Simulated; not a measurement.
**Run report: Al12O, single-point calculation (part 4 of 4)**

Al12O (slab, 13 atoms in the cell); DFT PBE, scalar-relativistic, plane waves, PAW, spin-polarised; cutoff 420 eV, 5×5×1 k-mesh, Gaussian smearing of 0.1 eV, collinear spins. The structure derives from an entry of the Crystallography Open Database.

Geometry of the input (Å; fractional positions):
```
5.7143  0.0000  0.0000
0.0000  5.7143  0.0000
0.0000  0.0000  21.1750
Al 0.2500  0.2500  0.1889
Al 0.2500  0.7500  0.1889
Al 0.7500  0.2500  0.1889
Al 0.7500  0.7500  0.1889
Al 0.0000  0.0000  0.2874
Al 0.0000  0.5000  0.2874
Al 0.5000  0.0000  0.2874
Al 0.5000  0.5000  0.2874
Al 0.2500  0.2500  0.3861
Al 0.2500  0.7500  0.3861
Al 0.7500  0.2500  0.3861
Al 0.7500  0.7500  0.3861
O  0.3333  0.3333  0.5575
```

## Output, continued
```
--- Per-component energies (eV) ---
  E_band       = -241.059186
  E_kinetic    = 414.802015
  E_local      = -6509.204870  (includes V_loc(G=0)·N_el)
  E_nonlocal   = 176.954709
  E_hartree    = 3088.688157
  E_xc         = -533.902533
  E_vxc        = -418.902740  (∫ρ·V_xc dr)
  E_paw        = -5764.196981  (= ΣΔE_a)
  E_vpaw       = -77.986061  (= ΣTr[D̂ρ^β])
  E_aug_tail   = 0.002214  (compensation charges beyond the density's cutoff)
  E_efield     = 0.018584  (sawtooth field / dipole correction)
  E_vefield    = -4.100684  (∫n·V_field dr)
  E_ewald      = 2118.350634
  E_smearing   = -0.029949  (= −TS)
  E_closure    = 0.000000  (closes the sum)
  Σ components = -7008.518020   (vs F -7008.518020, Δ=0.00e0)
--- Forces (eV/Å), atoms counted from 1 ---
  atom   1  Al     0.00370961     0.00370961     0.03135792
  atom   2  Al    -0.00259763    -0.00408117     0.02883038
  atom   3  Al    -0.00408117    -0.00259763     0.02883038
  atom   4  Al     0.00223293     0.00223293     0.00894053
  atom   5  Al    -0.00411629    -0.00411629    -0.00159008
  atom   6  Al     0.00428114     0.00510606     0.00202965
  atom   7  Al     0.00510606     0.00428114     0.00202965
  atom   8  Al    -0.00239861    -0.00239861     0.00955327
  atom   9  Al     0.00876624     0.00876624     0.15342676
  atom  10  Al    -0.00297484    -0.00147855     0.02595084
  atom  11  Al    -0.00147855    -0.00297484     0.02595084
  atom  12  Al     0.00550073     0.00550073     0.01428307
  atom  13  O     -0.01195276    -0.01195276    -0.32959598
  max |Σ_I F_I| component: 3.15e-6 eV/Å
--- Band table (eV; the first three rows and the last of 18) ---
  k-point 0 ↑: bands = ["-19.2268", "-11.5752", "-9.4651", "-7.1872", "-7.1841", "-7.0764", "-7.0756", "-6.2423", "-5.1746", "-5.1738", "-5.0717", "-4.9755", "-4.9695", "-4.7316", "-3.4163", "-3.4163", "-3.1754", "-3.1028", "-2.2517", "-2.2302", "-2.2024", "-1.8601", "-1.4760", "-1.4688", "-1.4660", "-1.4657", "0.0161", "0.0813", "0.5411", "0.5653", "0.7064", "1.5261", "1.5265", "1.6682", "1.6803"]
  k-point 1 ↑: bands = ["-19.2268", "-11.3949", "-9.2867", "-8.7161", "-7.0119", "-6.9009", "-6.6391", "-6.0660", "-5.2179", "-5.0740", "-4.9962", "-4.8104", "-4.7314", "-4.4676", "-4.3707", "-3.4496", "-3.1886", "-3.1050", "-3.0035", "-2.4332", "-2.3813", "-2.0699", "-1.3077", "-0.8235", "-0.5812", "-0.4921", "0.0335", "0.4300", "0.7198", "0.8630", "0.9242", "1.2783", "1.3038", "1.8373", "2.2685"]
  k-point 2 ↑: bands = ["-19.2267", "-10.8551", "-9.9599", "-8.7528", "-7.8677", "-6.4927", "-6.3786", "-5.6355", "-5.5415", "-5.5206", "-5.0757", "-4.7948", "-4.5948", "-4.4527", "-4.3081", "-3.5917", "-3.4877", "-3.1116", "-2.9937", "-2.5098", "-1.7347", "-1.5599", "-0.8940", "-0.8204", "-0.7206", "-0.4952", "-0.0396", "1.2177", "1.3349", "1.4131", "1.5183", "1.5360", "1.8964", "2.0345", "2.3112"]
  k-point 8 ↓: bands = ["-16.1269", "-10.1327", "-9.2420", "-9.2419", "-8.3571", "-8.0366", "-7.1561", "-7.1553", "-6.2807", "-4.8200", "-3.9550", "-3.9493", "-3.0927", "-2.3746", "-2.3744", "-2.0835", "-2.0340", "-1.9141", "-1.4513", "-1.0469", "-1.0198", "-0.9422", "-0.6338", "-0.4194", "-0.3115", "-0.3095", "-0.1886", "-0.1338", "0.9926", "1.3017", "1.3035", "1.5225", "1.5463", "2.2189", "2.5363"]
--- Löwdin populations: 13 sites ---
  site symbol       q [e]    m [muB]
     0     Al      2.9598     0.0006
     1     Al      2.9558     0.0163
     2     Al      2.9558     0.0163
     3     Al      2.9619     0.0065
     4     Al      2.9487     0.0035
     5     Al      2.9483     0.0044
     6     Al      2.9483     0.0044
     7     Al      2.9483     0.0027
     8     Al      2.9105    -0.0073
     9     Al      2.9082     0.0053
    10     Al      2.9082     0.0053
    11     Al      2.9120     0.0031
    12      O      6.1717     1.8012
  spilling = 0.013397 (of n_electrons = 42.000000)
```

## File populations.tsv
```
# site	symbol	l	j	q_up	q_dn
# orbitals = lowdin
# n_electrons = 42.000000
# spilling = 0.013397
0	Al	0_3S	-	0.556130	0.556778
0	Al	1_3P	-	0.924029	0.922820
1	Al	0_3S	-	0.557239	0.554916
1	Al	1_3P	-	0.928794	0.914817
2	Al	0_3S	-	0.557239	0.554916
2	Al	1_3P	-	0.928794	0.914817
3	Al	0_3S	-	0.556515	0.555489
3	Al	1_3P	-	0.927676	0.922182
4	Al	0_3S	-	0.455765	0.456623
4	Al	1_3P	-	1.020353	1.015962
5	Al	0_3S	-	0.456272	0.455946
5	Al	1_3P	-	1.020081	1.016006
6	Al	0_3S	-	0.456272	0.455946
6	Al	1_3P	-	1.020081	1.016006
7	Al	0_3S	-	0.455922	0.455593
7	Al	1_3P	-	1.019577	1.017217
8	Al	0_3S	-	0.556040	0.546847
8	Al	1_3P	-	0.895567	0.912095
9	Al	0_3S	-	0.557742	0.556143
9	Al	1_3P	-	0.898985	0.895295
10	Al	0_3S	-	0.557742	0.556143
10	Al	1_3P	-	0.898985	0.895295
11	Al	0_3S	-	0.557748	0.556176
11	Al	1_3P	-	0.899819	0.898265
12	O	0_2S	-	0.997573	0.996363
12	O	1_2P	-	2.988851	1.188896
```

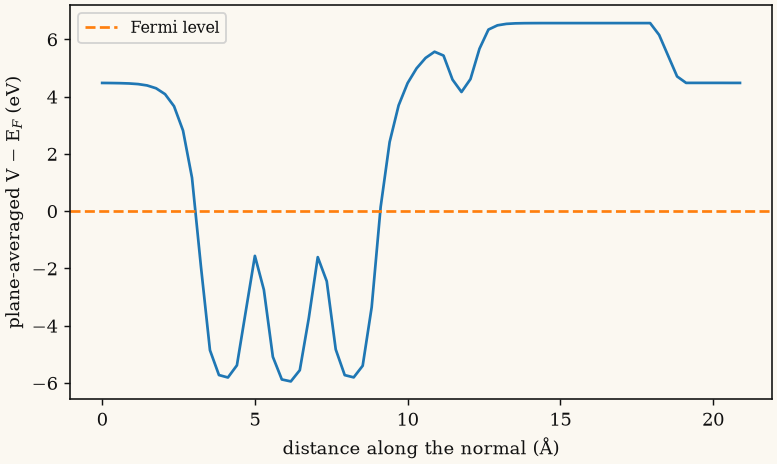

*Plane average of the electrostatic potential energy of an electron across the cell, from the Fermi level.*

The vacuum level lies 6.57 eV above the Fermi level on the upper side and 4.48 eV on the lower.

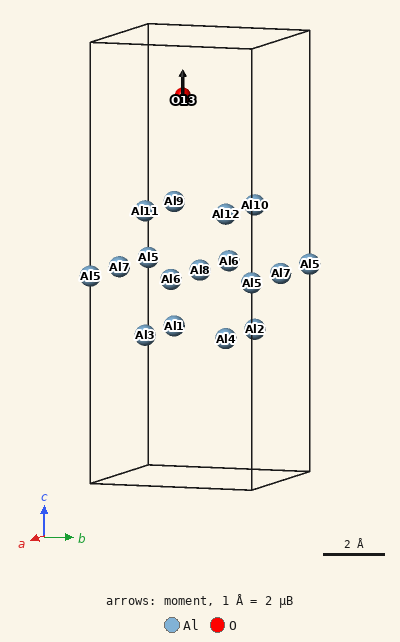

*Magnetic moments of the sites as black arrows (ball-and-stick view of the cell of the calculation, with the vacuum cut short, seen slightly off an axis; atoms are numbered from 1 in the order of the input); small moments hardly show. The run is collinear, so the axis drawn is arbitrary.*

Site moments: O13 (1.77 μB). They are counted near the atoms and needn't add up to the moment of the cell.

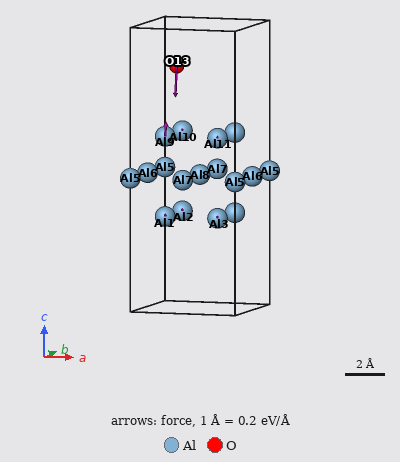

*Forces on the atoms as pink arrows (ball-and-stick view of the cell of the calculation, with the vacuum cut short, seen slightly off an axis; atoms are numbered from 1 in the order of the input); the smallest are left out.*

The largest act on O13 (0.33 eV/Å); Al9 (0.15 eV/Å). The geometry is not a stationary point of this energy.

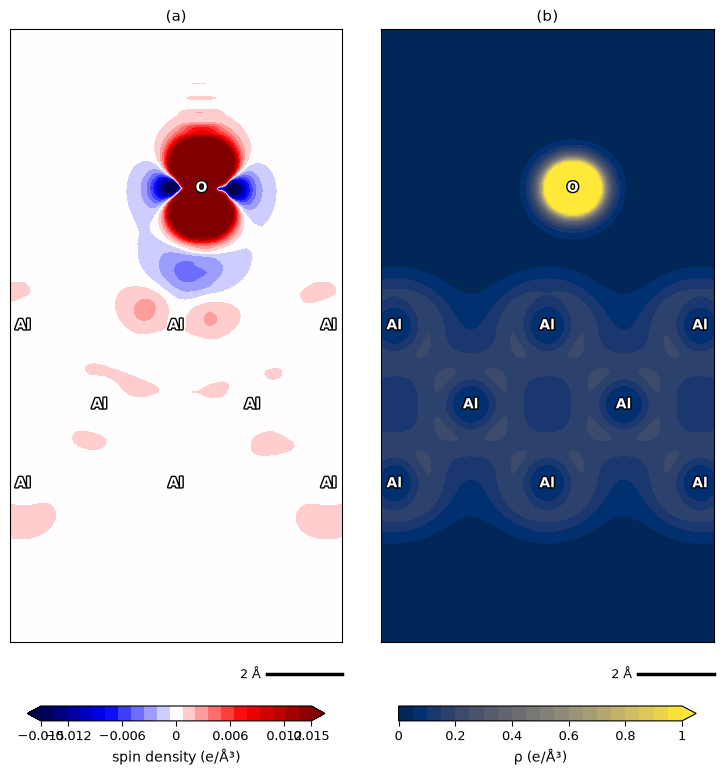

*(a) magnetisation density (up minus down); (b) valence pseudo-density on the (11̄0) plane of the calculation cell, a cut from vacuum to vacuum.*

Atoms in the plane: Al and O. Al–O (3.69 Å): ρ is about 0.03 e/Å³ halfway. Al–Al (2.90 Å): ρ is about 0.19 e/Å³ halfway. The density dies away to nearly zero in the vacuum. The largest spin moments sit on O: +1.8 μB in one cell of 13 atoms: a single local moment. The cell of the calculation (13 atoms) carries 1.9 μB net. The fields are those of the smooth PAW valence density.

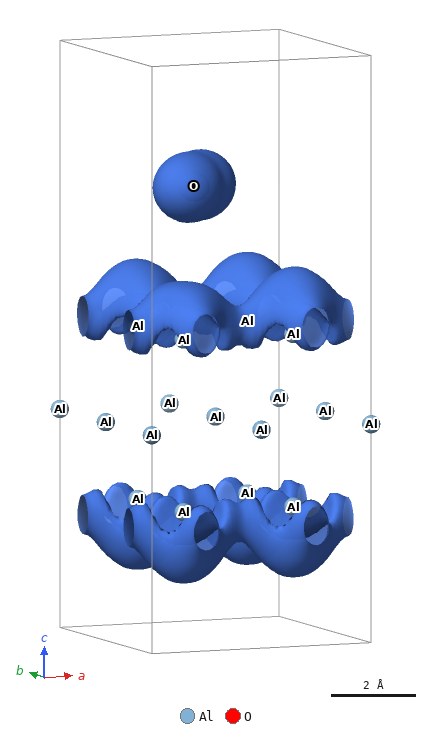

*Isosurface of the ELF at 0.7 (blue), seen slightly off an axis. Core shells and regions of very low density are left out. Sticks mark near contacts.*

Counts are for one cell; the picture repeats the cell along the surface. Profiles from the grid: Al–Al (2.86 Å): the ELF is about 0.75 at the midpoint (no localised pair between them).

Run time: the PBE single point behind this (13 atoms in its input) took 4.6 min (wall time) on 4 threads of Arm Neoverse V1, with a peak memory of 1.5 GiB. The command was `dft run input.yaml --threads 4 --pin off --max-ram 12288MiB --backend cpu --events-out ev --progress --plain --runs-dir out`. The host was shared, and the program was a development build.
